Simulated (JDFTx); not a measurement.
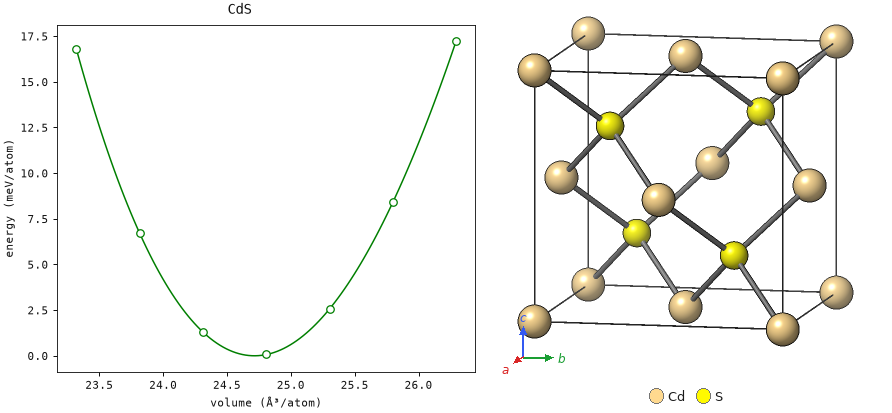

Plotted: energy against volume for CdS, space group F-43m (No. 216). The conventional cell is drawn beside the plot.

Structure:
```
Cd S
1.0
     0.00000    2.91650    2.91650
     2.91650    0.00000    2.91650
     2.91650    2.91650    0.00000
Cd S
1 1
Direct
  0.00000 0.00000 0.00000
  0.75000 0.75000 0.75000
```

Computed with JDFTx 1.7.0 (patched build): plane-wave DFT, no spin polarisation; energies at scaled volumes of the given cell, shape and fractions fixed, counted from the fit's minimum, third-order Birch-Murnaghan fit. Level: PBEsol.

k mesh 8×8×8; occupations Fermi–Dirac; smearing width 0.05 eV; potentials PseudoDojo SR PBEsol 0.4.1 standard; wave cutoff 1388 eV; density cutoff 11100 eV.

This calculation gives: equilibrium volume 24.71 Å³/atom and bulk modulus 61.4 GPa.

Now S is replaced by Te on all its sites, which gives CdTe in the same structure. The second calculation uses k mesh 7×7×7. How do these quantities change?

The equilibrium volume rises from 24.71 to 34.23 Å³/atom (+39 %) and the bulk modulus falls from 61.4 to 41.3 GPa (−33 %).

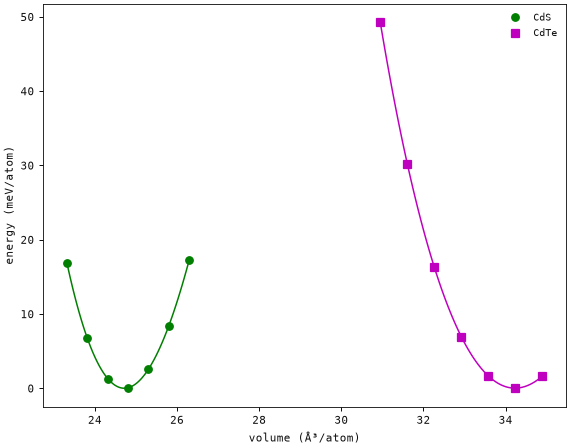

The two results together.

V0 and the bulk modulus come from third-order Birch–Murnaghan fits.
